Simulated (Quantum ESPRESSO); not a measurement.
System: La₂O₃ (space group P-3m1).

Method: plane-wave DFT, no spin polarisation; energies at scaled volumes of the given cell, shape and fractions fixed, counted from the fit's minimum, third-order Birch-Murnaghan fit (Quantum ESPRESSO 7.5). All runs: no spin polarisation.

k mesh 8×8×5; occupations Fermi–Dirac; smearing width 0.05 eV.

Settings that differ: LDA: density cutoff 4900 eV, wave cutoff 612 eV, potentials GBRV-1.5-LDA; PBE: density cutoff 5990 eV, wave cutoff 748 eV, potentials SSSP-1.3-efficiency-PBE; PBEsol: density cutoff 4900 eV, wave cutoff 612 eV, potentials GBRV-1.5-PBEsol.

Predict the energy against volume, with one curve for each functional. The cases: LDA; PBE; PBEsol.

The fitted equilibrium volumes, smallest first, are LDA 15.685, PBEsol 16.043, PBE 16.662 Å³/atom. The fitted bulk moduli, smallest first, are PBE 129.2, PBEsol 141.6, LDA 151.9 GPa.

LDA:
| volume (Å³/atom) | energy (meV/atom) |
| --- | --- |
| 15.38 | 3.00 |
| 15.70 | 0.01 |
| 16.03 | 3.45 |
| 16.36 | 12.65 |
| 16.68 | 27.01 |
| 17.01 | 45.99 |
| 17.34 | 69.08 |

PBE:
| volume (Å³/atom) | energy (meV/atom) |
| --- | --- |
| 15.38 | 46.21 |
| 15.70 | 24.76 |
| 16.03 | 10.37 |
| 16.36 | 2.33 |
| 16.68 | 0.01 |
| 17.01 | 2.84 |
| 17.34 | 10.30 |

PBEsol:
| volume (Å³/atom) | energy (meV/atom) |
| --- | --- |
| 15.38 | 13.22 |
| 15.70 | 3.31 |
| 16.03 | 0.01 |
| 16.36 | 2.63 |
| 16.68 | 10.57 |
| 17.01 | 23.27 |
| 17.34 | 40.25 |

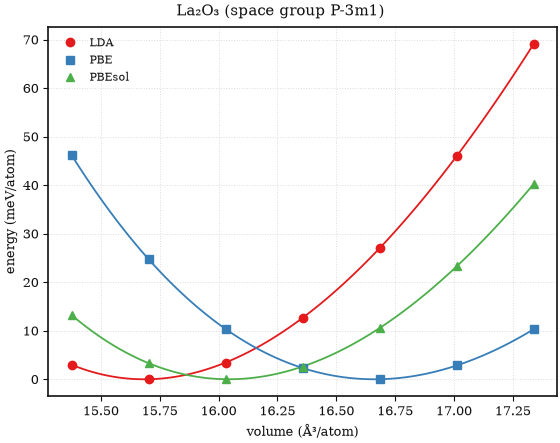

Caveats: the atomic fractions, and in a volume scan the shape, are frozen while scaling, which makes layered, chain and framework solids too stiff.

Wall-clock times with 5 atoms in the input: LDA single point (7 runs), 58 to 84 s each; PBEsol single point (7 runs), 1.9 to 2.6 min each; PBE single point (7 runs), 99 s to 2.5 min each; LDA equation of state, 7.7 min; PBE equation of state, 15 min; PBEsol equation of state, 16 min. They ran on 2 MPI ranks of various Arm Neoverse and Intel Xeon processors. Launch command: `OMP_NUM_THREADS=1 mpirun -n 2 pw.x -nk 2 -in pw.in > pw.out`. The times give a sense of scale, and aren't a controlled comparison. The hosts were shared with other jobs.
